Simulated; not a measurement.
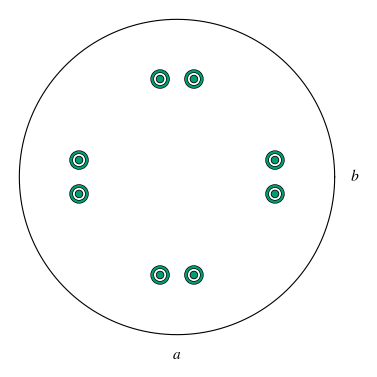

Stereographic projection: filled dots lie in the upper hemisphere, open rings in the lower. The c axis points at the viewer. The poles are all faces of one general form. Computed from the symmetry operations of a computed or model structure of composition NaAlSi.

**Which point group is this?**

4/mmm (D4h), order 16, tetragonal system: one fourfold axis, four twofold axes, five mirror planes, an inversion centre.

**Which physical properties does it allow?**

It is centrosymmetric, so neither piezoelectric nor pyroelectric; it is not chiral.

Run time: the calculation behind this (6 atoms in its input) needed 23 s of wall time on 2 threads (processor not recorded). The program was a development build.
